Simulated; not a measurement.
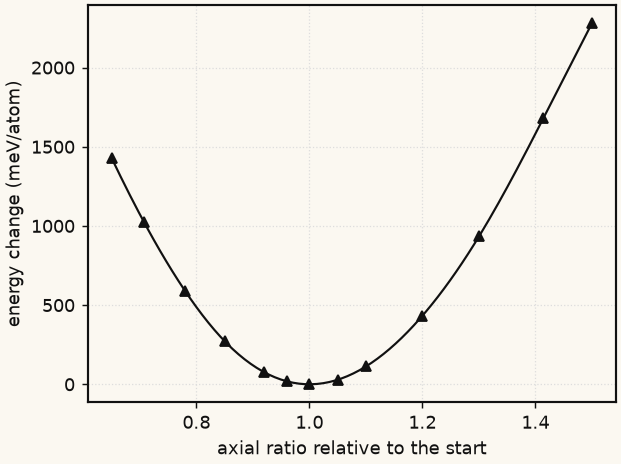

Plotted: energy change against relative axial ratio.

Calculation: deformation of a crystal at fixed volume, lengths along the axis scaled against those across it, fractional coordinates fixed, by plane-wave density functional theory with PAW datasets, free energies less that of the undisturbed cell, pressure positive in compression; scalar-relativistic. Level: r2SCAN, no spin polarisation.

Q: For which of these solids was it computed?
A. C, Fd-3m (No. 227), 5.6 Å³/atom, path tetragonal
B. TiAl, P-6m2 (No. 187), 16.7 Å³/atom, path axial
C. Au, P6_3/mmc (No. 194), 17.8 Å³/atom, path axial
D. SiC, F-43m (No. 216), 10.3 Å³/atom, path tetragonal

A: A, C: energy change from 0 meV/atom to 2279 meV/atom. The others give: TiAl, energy change from 0 meV/atom to 458 meV/atom; SiC, energy change from 0 meV/atom to 1435 meV/atom; Au, energy change from 0 meV/atom to 212 meV/atom.

For Au, limits of the calculation: reference crystal is not relaxed; the atomic fractions, and in a volume scan the shape, are frozen while scaling, which makes layered, chain and framework solids too stiff.

For C, limits of the calculation: gap closes along the scan on a mesh chosen for the insulator.

For SiC, limits of the calculation: gap closes along the scan on a mesh chosen for the insulator.

For TiAl, limits of the calculation: reference crystal is not relaxed; the atomic fractions, and in a volume scan the shape, are frozen while scaling, which makes layered, chain and framework solids too stiff.

Time and hardware: 44 of the runs behind this (r2SCAN single point; inputs of 2 atoms) needed 0.81 to 75 s of wall time each (median 11 s), on one thread of various Intel Xeon processors. Launch command: `dft run input.yaml --threads 1 --pin off --max-ram 2560MiB --backend cpu --events-out ev --progress --plain --runs-dir out`. The hosts were shared, and the program was a development build.
